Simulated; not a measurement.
This input was run:

```
crystal:
  lattice:
    - [4.01297268, 0.0, 0.0]
    - [0.0, 4.01297268, 0.0]
    - [0.0, 0.0, 4.11029183]
  atoms:
    - { symbol: K, position: [0.5, 0.5, 0.49995451] }
    - { symbol: Nb, position: [0.0, 0.0, 0.01491577] }
    - { symbol: O, position: [0.5, 0.0, 0.97414234] }
    - { symbol: O, position: [0.0, 0.5, 0.97414234] }
    - { symbol: O, position: [0.0, 0.0, 0.47164604] }
basis:
  ecutwfc: 420
kpoints:
  mp_grid: { grid: [4, 4, 4] }
hamiltonian:
  xc: pbe
scf:
  occupations: { method: gaussian, width: 0.1 }
output:
  forces: true
  stress: true
  eigenvalues: true
  dos: { projected: true }
```

Run as:
```bash
dft run input.yaml --threads 1 --pin off --max-ram 1331MiB --backend cpu --events-out ev --progress --plain --runs-dir out
```

What will the density of states look like?

There is a gap; over the k points computed it is 1.56 eV. By projected weight, the top eV of the valence band is O almost alone; the bottom eV of the conduction band is Nb (85 %) and O (15 %). The upper group of valence states starts about 5.2 eV under the valence-band top, with a gap beneath it; it holds about 18 electrons a cell. The tallest peak in the window is at −1.3 eV; by projected weight it is O almost alone.

The atoms aren't at rest in this cell (largest force 0.4 eV/Å), so the relaxed material can differ. The k mesh is coarse for this system.

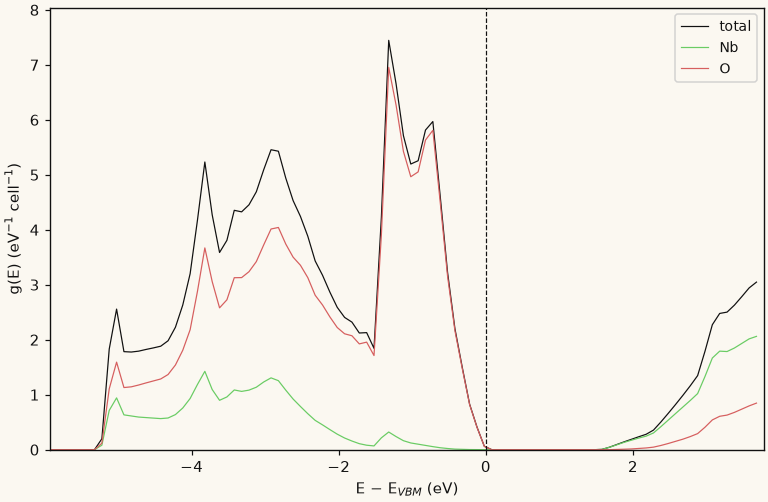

Density of states. Energies are counted from the top of the valence band. The partial curves are projected on Löwdin-orthogonalised atomic shells.

The PBE single point behind this (5 atoms in its input) took 6.4 s (wall time) on one thread (processor not recorded). The program was a development build.
